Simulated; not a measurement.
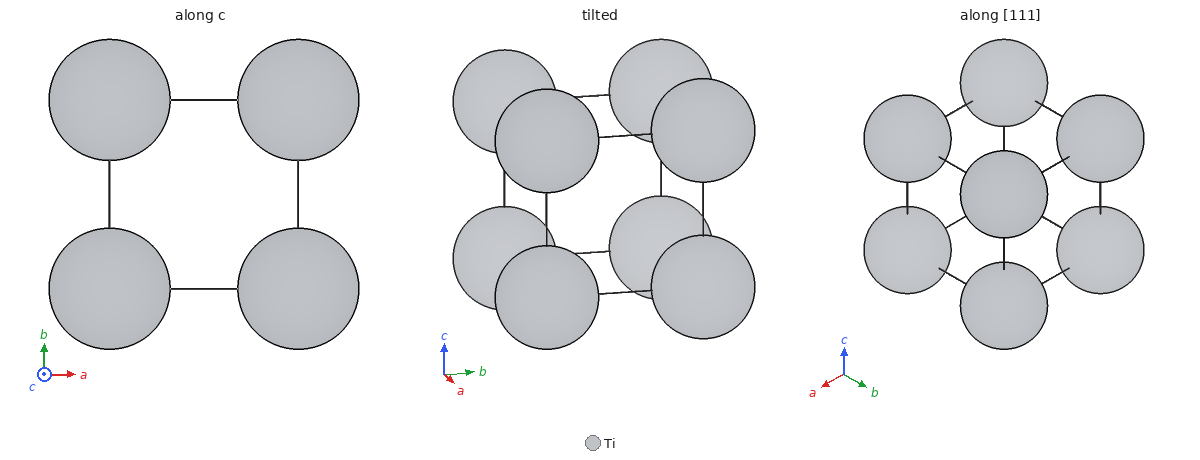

An orthographic spheres-only view of the structure, along the c axis, slightly off an axis and along [111]. The outline marks the conventional unit cell.

### How many atoms count towards one cell?

1 (titanium), counting shared atoms by their share.

### Identify the Bravais lattice.

Primitive cubic.

### Give the space group.

Pm-3m (No. 221), with Ti on 1a.

### Which known structure type is this?

Simple cubic (α-Po type).

It goes back to a structure as deposited in the Crystallography Open Database. The cell was then strained or its atoms displaced on purpose. It went into a calculation with the program.

Timing: the PBEsol single point behind this took 4.5 s of wall time on one thread (processor not recorded). The program was a development build.
